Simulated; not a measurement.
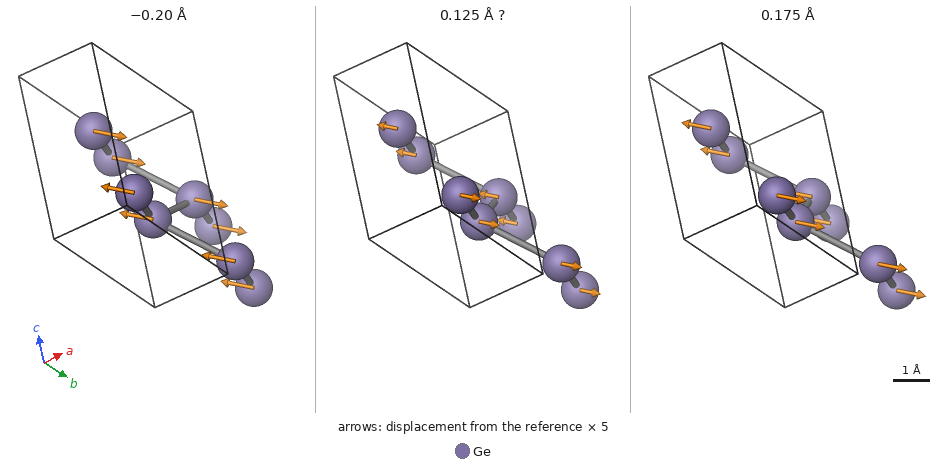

A crystal of Ge (Imma): a normal mode of wave vector (0, 1/2, 1/2) of the primitive cell, folded into a doubled cell, is frozen in with the cell fixed, the amplitude being the largest displacement of an atom. The picture is a ball-and-stick view of the cell of the calculation, repeated 1 × 2 × 1 with one cell outlined, seen from a free direction. Orange arrows: displacements from the reference.

The calculation used an electronic-structure code, DFT PBEsol, scalar-relativistic, plane waves, PAW. Settings: plane-wave cutoff 420 eV; k-point mesh 18 × 18 × 18; occupations gaussian; smearing width 0.15 eV; no spin polarisation. Energies (free energies at the smearing named) are counted from the relaxed crystal.

| largest displacement (Å) | E − E(ref) (meV/cell) |
| --- | --- |
| −0.200 | 98.8 |
| −0.100 | 25.0 |
| 0.000 | 0.0 |
| 0.050 | 6.3 |
| 0.125 | ? |
| 0.150 | 56.0 |
| 0.175 | 75.9 |

Estimate the missing energy from the other rows, and compare with the calculation.

Answer. A straight line between the two neighbours gives 43.6 meV/cell. A cubic through the four nearest rows (0.000, 0.050, 0.150, 0.175) gives, with Lagrange weights, (−0.0714)(0.0) + (0.2500)(6.3) + (1.2500)(56.0) + (−0.4286)(75.9) = 39.0 meV/cell. The calculation gives 39.0 meV/cell, so the cubic is right to the digits shown and the straight line 4.6 meV/cell too high, as the curve bends upwards here.

The whole profile:

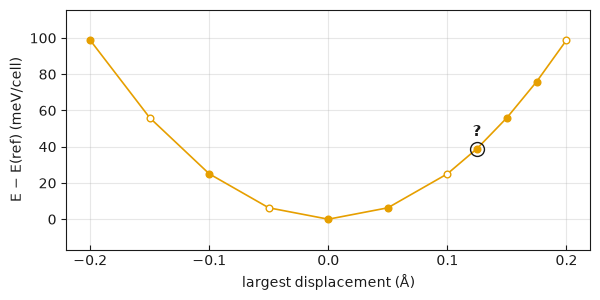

Wall-clock times, where recorded: PBEsol single point (7 runs, 4 atoms), 39 to 47 s each; PBEsol phonon run, 9.4 min. They ran on 2 threads of Intel Xeon 6975P-C (Granite Rapids). Launch command: `dft run input.yaml --threads 2 --pin off --max-ram 5120MiB --backend cpu --events-out ev --progress --plain --runs-dir out`. Each time covers all that its run computed. The hosts were shared with other jobs. The program was a development build.
